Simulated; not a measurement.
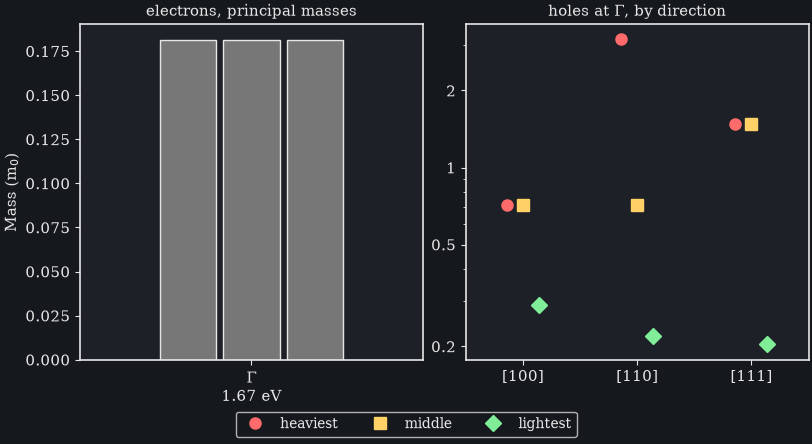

Effective masses at the band extrema of zincblende CuI, space group F-43m (No. 216), 2 atoms in the primitive cell, in a cell relaxed beforehand (cubic a = 6.023 Å), in units of the free-electron mass, from finite differences of the levels. Left, the three principal masses of each conduction valley, with its energy above the valence top; right, the masses of the bands that meet at the valence top.

r2SCAN, built-in PAW set, no spin polarisation, no spin-orbit coupling, 6×6×6 k mesh, 500 eV cutoff.

Q: What are the masses of the lowest valley?

A: It lies at Γ, 1.67 eV above the valence top, and is isotropic with m* = 0.181.

Q: How do the hole masses depend on direction?

A: Along [100] 0.711, 0.711 and 0.289; along [110] 3.17, 0.711 and 0.22; along [111] 1.47, 1.47 and 0.204.

Spin-orbit coupling is left out, which matters for I. The PAW data sets were made with another functional. LDA, GGA and most meta-GGA functionals understate gaps. Without spin-orbit coupling the bands that meet at the top aren't the heavy and light holes of experiment. An understated gap makes light masses too light.

Run time: a run of the calculation behind this (2 atoms in its input) took 12 s (wall time) on one thread of Arm Neoverse V2, with a peak memory of 0.4 GiB. Command: `dft run input.yaml --threads 1 --pin off --max-ram 3072MiB --backend cpu --events-out ev --progress --plain --runs-dir out`. The host was shared with other jobs. The program was a development build.
